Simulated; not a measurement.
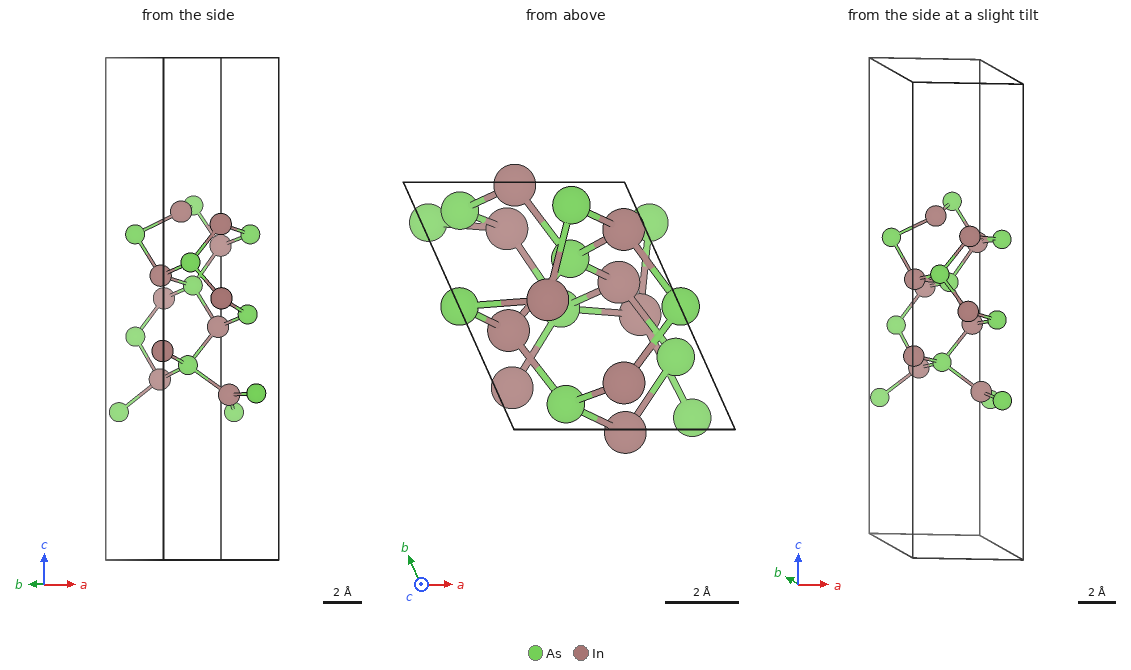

A ball-and-stick picture of a periodic slab, seen from the side, from above and from the side at a slight tilt. The surface normal points up in side views; the box is the simulation cell.

The cell holds 9 In, 9 As. The slab was cut from bulk InAs (F-43m).

### What is the slab's thickness, atom centre to atom centre?

About 11 Å from the lowest to the highest atom, with about 16 Å of vacuum to the next image.

### Along which plane was the crystal cut?

(2 1 0).

Computational set-up: DFT PBEsol, scalar-relativistic, plane waves, PAW, E_cut = 420 eV, k-grid 6×5×1, Gaussian smearing of 0.1 eV, no spin polarisation.

### How large is the work function at the top and at the bottom?

4.78 eV at the top and 4.88 eV at the bottom.

Origin of the cell: a structure based on an entry of the Crystallography Open Database, from which, or from its relaxed cell, a slab was cut. The atoms were relaxed in a fixed cell with DFT PBEsol, scalar-relativistic, plane waves, PAW.

The PBEsol relaxation behind this (18 atoms in its input) took 23 min (wall time) on 2 threads of Intel Xeon 6975P-C (Granite Rapids), with a peak memory of 3.5 GiB. The host was shared, so the time is rough. The program was a development build.
